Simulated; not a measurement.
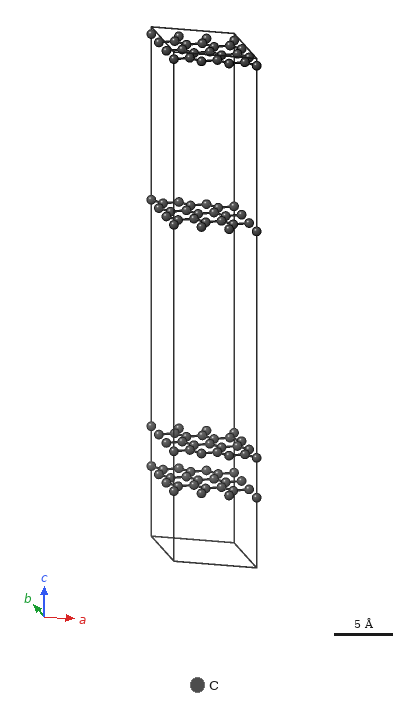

Fig. 1: The structure (ball-and-stick view of the 3 × 3 repeat of the cell, with the vacuum cut short, seen slightly off an axis). Near neighbours in the crystal (not all of them lie inside the picture): C has 3 C at 1.42 Å.

**Mending a single-point calculation on C**

System: C (slab, 8 atoms in the cell).
Method of run 1: DFT, PBEsol, plane waves, PAW.

The structure derives from a Materials Project entry. Text and figures count atoms from 1; the logs count them from 0 in places.

Input, run 1:
```yaml
crystal:
  lattice:
    - [2.4589569351, 0.0, 0.0]
    - [-1.2294784676, 2.1295191726, 0.0]
    - [0.0, 0.0, 59.6135152347]
  atoms:
    - { symbol: C, position: [0.0, 0.0, 0.1258103967] }
    - { symbol: C, position: [0.6666666667, 0.3333333333, 0.1258146899] }
    - { symbol: C, position: [0.0, 0.0, 0.4697298734] }
    - { symbol: C, position: [0.3333333333, 0.6666666667, 0.4697255801] }
    - { symbol: C, position: [0.0, 0.0, 0.5302701266] }
    - { symbol: C, position: [0.6666666667, 0.3333333333, 0.5302744199] }
    - { symbol: C, position: [0.3333333333, 0.6666666667, 0.8741853101] }
    - { symbol: C, position: [0.0, 0.0, 0.8741896033] }
basis:
  ecutwfc: 420
kpoints:
  mp_grid: { grid: [15, 15, 1] }
hamiltonian:
  xc: pbesol
scf:
  occupations: { method: gaussian, width: 0.1 }
  max_iter: "yes please"
output:
  forces: true
  eigenvalues: true
  stress: true
efield:
  axis: 3
  dipole_correction: true
  ramp_width: 0.04
```

Launched with:
```bash
dft run input.yaml --threads 1 --pin off --max-ram 2560MiB --backend cpu --events-out ev --progress --plain --runs-dir out
```

Hardware: 1 thread of Intel Xeon (Emerald Rapids), 32 GiB of memory available, shared host.

Output (run 1):
```
Error: YAML parse error: error: line 23 column 13: invalid u64
  --> <input>:23:13
   |
21 | scf:
22 |   occupations: { method: gaussian, width: 0.1 }
23 |   max_iter: "yes please"
   |             ^ invalid u64
24 | output:
25 |   forces: true
   |
```

**What should be changed in this input?**

This input holds a deliberate fault: a value of the wrong type. The program refused the input: “YAML parse error: error: line 23 column 13: invalid u64 --> <input>:23:13 | 21 | scf: 22 | occupations: { method: gaussian, width: 0.1 } 23 | max_iter: "yes please" | ^ invalid u64 24 | output: 25 | forces: true |”

A run of the same system that converges differs from this input as follows (lines with − go, lines with + come):
```diff
-  max_iter: "yes please"
```

Output, shortened to warnings, some set-up lines, iterations and results (run 2):
```
Basis set: ecut = 420 eV, 5893 PW (Γ), exchange–correlation on 36×36×800 points (8 copies of the dense FFT grid, shifted against one another)
Symmetry: 6 space group operations
k-points: 27 of 225 (time reversal used)
Initial density: superposition of atomic densities (neutral atoms: chi_scale 0, normalization atom), corrected by the library's trained network
[...]
SCF iter   1: F=—  HF=-1973.492714 eV  |F-HF|=—  |Δ(HF+E_count)|=         —  Δρ=2.03e-3  dr2=1.65e-2  ethr=1.77e-3  p=-0.000 e·Å  D=-2.50e-7 V/Å  ΔV_dip=0.00 eV  …
SCF iter   2: F=—  HF=-1973.497301 eV  |F-HF|=—  |Δ(HF+E_count)|=   4.59e-3  Δρ=5.09e-4  dr2=3.14e-3  ethr=5.15e-5  p=-0.002 e·Å  D=-1.00e-3 V/Å  ΔV_dip=0.06 eV  …
SCF iter   3: F=—  HF=-1973.496917 eV  |F-HF|=—  |Δ(HF+E_count)|=   3.83e-4  Δρ=3.62e-4  dr2=1.74e-3  ethr=9.80e-6  p=0.002 e·Å  D=1.10e-3 V/Å  ΔV_dip=-0.07 eV  …
SCF iter   4: F=—  HF=-1973.496532 eV  |F-HF|=—  |Δ(HF+E_count)|=   3.86e-4  Δρ=9.94e-5  dr2=1.21e-4  ethr=5.44e-6  p=0.001 e·Å  D=4.12e-4 V/Å  ΔV_dip=-0.02 eV  …
SCF iter   5: F=—  HF=-1973.496520 eV  |F-HF|=—  |Δ(HF+E_count)|=   1.19e-5  Δρ=1.66e-5  dr2=2.75e-6  ethr=3.77e-7  p=0.000 e·Å  D=2.24e-4 V/Å  ΔV_dip=-0.01 eV  …
SCF iter   6: F=—  HF=-1973.496455 eV  |F-HF|=—  |Δ(HF+E_count)|=   6.50e-5  Δρ=4.62e-6  dr2=8.71e-8  ethr=3.13e-10  p=0.000 e·Å  D=1.80e-4 V/Å  ΔV_dip=-0.01 eV  …
SCF iter   7: F=-1973.496455 eV  HF=-1973.496455 eV  |F-HF|=8.86e-8  |Δ(HF+E_count)|=   6.64e-8  Δρ=1.41e-6  dr2=3.14e-9  ethr=2.72e-10  p=0.000 e·Å  D=1.82e-4 V/Å  …
SCF iter   8: F=-1973.496455 eV  HF=-1973.496455 eV  |F-HF|=2.26e-9  |Δ(HF+E_count)|=   8.68e-8  Δρ=4.31e-7  dr2=7.53e-10  ethr=9.81e-12  p=0.000 e·Å  D=1.82e-4 V/Å  …
SCF 1 converged in 8 iterations: F = -1973.496455 eV  dr2 = 7.53e-10
SCF converged after 8 iterations
an eigenvalue changed by more than its tolerance at an iteration that met the thresholds in force, so the SCF went on 1 time: the last check found none over its tolerance
Free energy (F): -1973.496455 eV
Harris-Foulkes:  -1973.496455 eV  (|F-HF|=2.26e-9)
Internal energy: -1973.493438 eV  (E = F + TS)
E sigma→0 (E₀):  -1973.494946 eV
Entropy (-TS):   -0.003017 eV (-0.377 meV/atom)
Fermi energy:    -1.764225 eV
Dipole field:    D = 0.000187 V/Å  (p = 0.000322 e·Å, saw-weighted, corrected)
Work function:   Φ+ = 4.3076 eV   Φ− = 4.3188 eV
Levels:          The Fermi level and band energies are counted from a zero that moves with the ramp; work functions are not
--- Per-component energies (eV) ---
  E_band       = -349.459859
  E_kinetic    = 726.535702
  E_local      = -18921.189645  (includes V_loc(G=0)·N_el)
  E_nonlocal   = 219.332676
  E_hartree    = 9077.201238
  E_xc         = -380.577204
  E_vxc        = -472.930229  (∫ρ·V_xc dr)
  E_paw        = -763.857644  (= ΣΔE_a)
  E_vpaw       = -55.626828  (= ΣTr[D̂ρ^β])
  E_aug_tail   = 0.000066  (compensation charges beyond the density's cutoff)
  E_efield     = 0.000000  (sawtooth field / dipole correction)
  E_vefield    = 0.017008  (∫n·V_field dr)
  E_ewald      = 8068.892571
  E_core_change = 0.168804  (= ΣΔE_core)
  E_smearing   = -0.003017  (= −TS)
  E_closure    = 0.000000  (closes the sum)
  Σ components = -1973.496455   (vs F -1973.496455, Δ=0.00e0)
--- Forces (eV/Å), atoms counted from 1 ---
  atom   1  C      0.00000000    -0.00000000     0.00434795
  atom   2  C      0.00000000     0.00000000    -0.00434461
  atom   3  C     -0.00000000     0.00000000     0.00195519
  atom   4  C      0.00000000    -0.00000000    -0.00073896
  atom   5  C      0.00000000    -0.00000000    -0.00192675
  atom   6  C      0.00000000     0.00000000     0.00076885
  atom   7  C      0.00000000    -0.00000000     0.00436292
  atom   8  C      0.00000000     0.00000000    -0.00432960
  max |Σ_I F_I| component: 9.50e-5 eV/Å
--- Stress (GPa, compression-positive) ---
       -0.007434      -0.000000       0.000000
       -0.000000      -0.007434      -0.000000
        0.000000      -0.000000      -0.002342
  P = ⅓ Tr σ = -0.0057 GPa (-0.057 kbar)
```

The two runs side by side:

| quantity | run 1 | run 2 |
| --- | --- | --- |
| outcome | refused | converged |
| free energy per atom (eV) | – | −246.6871 |
| gap on the mesh (eV) | – | 0.00 |
| work function (eV) | – | 4.31 |
| largest force (eV/Å) | – | 0.004 |
| SCF iterations | – | 8 |
| irreducible k-points | – | 27 |
| plane waves at Γ | – | 5893 |
